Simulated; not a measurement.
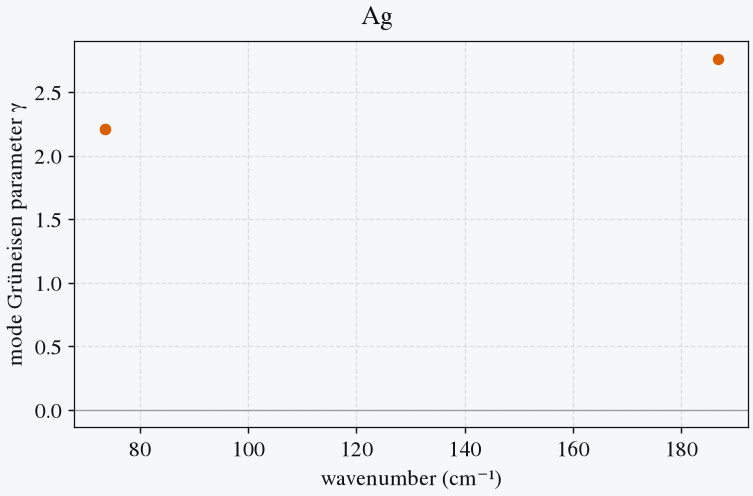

Plotted: mode Grüneisen parameters against frequency for Ag, space group P6_3/mmc (No. 194).

Starting cell:
```xyz
2
Lattice="2.8261 0.0000 0.0000 -1.4130 2.4475 0.0000 0.0000 0.0000 4.6396" Properties=species:S:1:pos:R:3 pbc="T T T"
Ag    0.0000    1.6316    1.1599
Ag    1.4130    0.8158    3.4797
```

How it was computed, with an electronic-structure code: mode Grüneisen parameters, minus d ln(frequency) over d ln(volume), from cells at 0.98 and 1.02 times the rest volume with shape and atoms relaxed, modes matched by rank; plane waves with PAW datasets, Γ-centred k mesh. Level: LDA, no spin polarisation.

```csv
setting,value
wave cutoff,420 eV
k mesh,18×18×10
occupations,Fermi–Dirac
smearing width,0.15 eV
phonon method,linear response
q mesh,1×1×1
```

**What range do the mode Grüneisen parameters cover, and does any mode soften under pressure?**

They run from 2.21 to 2.76; none is negative, so every mode shown stiffens under compression.

Limits of the calculation: metal sensitive to the k mesh.

Wall time of the runs: LDA cell relaxation (2 atoms), 24 s; LDA fixed-volume relaxation (2 runs, 2 atoms), 24 to 27 s each; LDA phonon run (3 runs), 92 s to 2.2 min each. They ran on one thread of AMD EPYC 7R43 (Zen 3). Each time covers all that its run computed. The hosts were shared, and the program was a development build.
